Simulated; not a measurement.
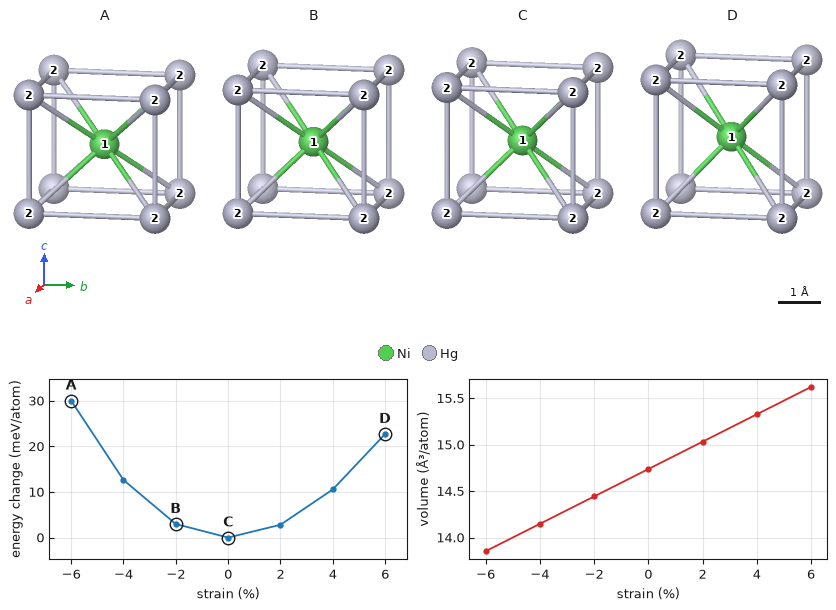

Members of a series of calculations on solid NiHg (set up in P4/mmm), marked on the first curve. Style: ball-and-stick. Shown: the cell of the calculation, slightly off an axis.

These are results of DFT PBEsol, scalar-relativistic, plane waves, PAW, not measurements. Settings: plane-wave cutoff 420 eV; k-point mesh 14 × 14 × 14; occupations gaussian; smearing width 0.1 eV; no spin polarisation.

> Which kind of strain is it, and how does the structure respond?

Strain along c alone, the other axes held, atoms relaxed. A (strain −6.0 %): energy change 30.0 meV/atom, volume 13.85 Å³ per atom. B (strain −2.0 %): energy change 3.0 meV/atom, volume 14.44 Å³ per atom. C (strain 0.0 %): energy change 0.0 meV/atom, volume 14.74 Å³ per atom. D (strain 6.0 %): energy change 22.7 meV/atom, volume 15.62 Å³ per atom. The rest compares A with D. Cell: a = b unchanged at 3.088 Å, c 2.905 → 3.276 Å (+12.8 %). Volume +12.8 %. Some distances before and after: Ni–Ni 2.905 → 3.276 Å, Hg–Hg 2.905 → 3.276 Å, Hg–Ni 2.623 → 2.730 Å.

Timing: 7 of the runs behind this (PBEsol single point; inputs of 2 atoms) needed 6.5 to 8.3 s of wall time each (median 6.7 s), on one thread (processor not recorded). The program was a development build.
